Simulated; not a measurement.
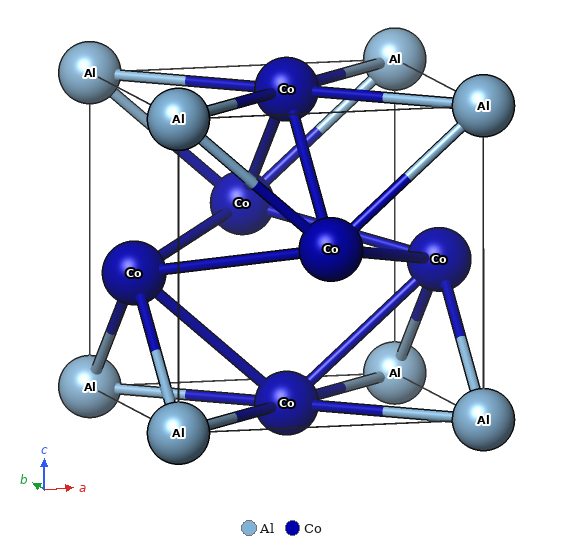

The figure gives a ball-and-stick picture of the atoms, viewed slightly off an axis. The parallelepiped is the conventional unit cell. Cell: a = 3.53 Å, b = 3.53 Å, c = 3.53 Å, α = 90.00°, β = 90.00°, γ = 90.00°.

The starting point was a structure listed in the Materials Project. The cell was then strained or its atoms displaced on purpose. It went into a calculation with the program.

Question: Give a description of the structure.

Answer: The solid is AlCo$_{3}$. The atoms follow space group P-4m2 (No. 115); the Bravais lattice is primitive tetragonal. In the cell are 1 Al, 3 Co, which makes 1 formula unit. The coordination, counted out to bonding distance, is Al 8 and Co 8. Some metal-metal contacts may not be counted.

Theory: DFT PBEsol, scalar-relativistic, plane waves, PAW. Numerical settings: plane waves up to 420 eV, 14×14×14 k-mesh, Gaussian smearing of 0.15 eV, collinear spins.

Question: Which atoms carry magnetic moments in this run, and how do they order?

Answer: The state reached is ferromagnetic. Sizes: Co 1.3 μB; net moment 3.7 μB in the run's cell of 4 atoms.

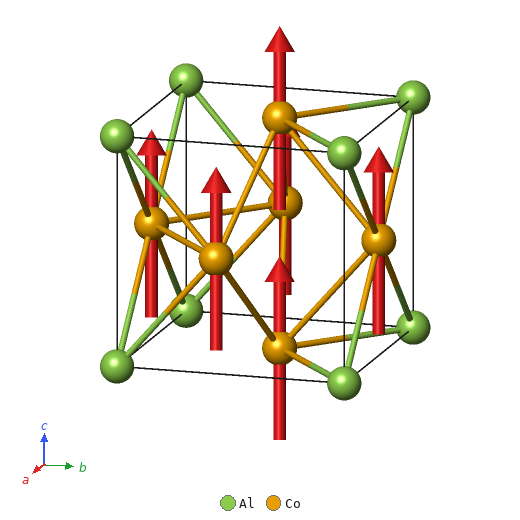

Site moments above 0.25 μB as arrows, small induced ones on non-metal atoms left out (red along the largest or up, blue against, purple across). The run's cell of 4 atoms is drawn, so axes and origin can differ from the first picture.

Question: What is the electronic character?

Answer: No gap: in this calculation bands cross the Fermi level.

Question: Has the structure come to rest?

Answer: No. The largest force is 1.76 eV/Å, on Co. The pressure is 4.5 GPa, so the cell would expand.

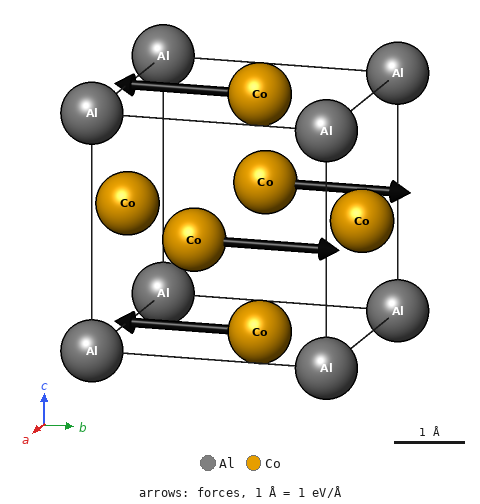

The forces as arrows. The run's cell of 4 atoms is drawn, so axes and origin can differ from the first picture.

Cost: the PBEsol single point behind this (4 atoms in its input) took 1.9 min of wall time on 2 threads of Arm Neoverse V1, with a peak memory of 0.99 GiB. Launch command: `dft run input.yaml --threads 2 --pin off --max-ram 5120MiB --backend cpu --events-out ev --progress --plain --runs-dir out`. The host was shared, and the program was a development build.
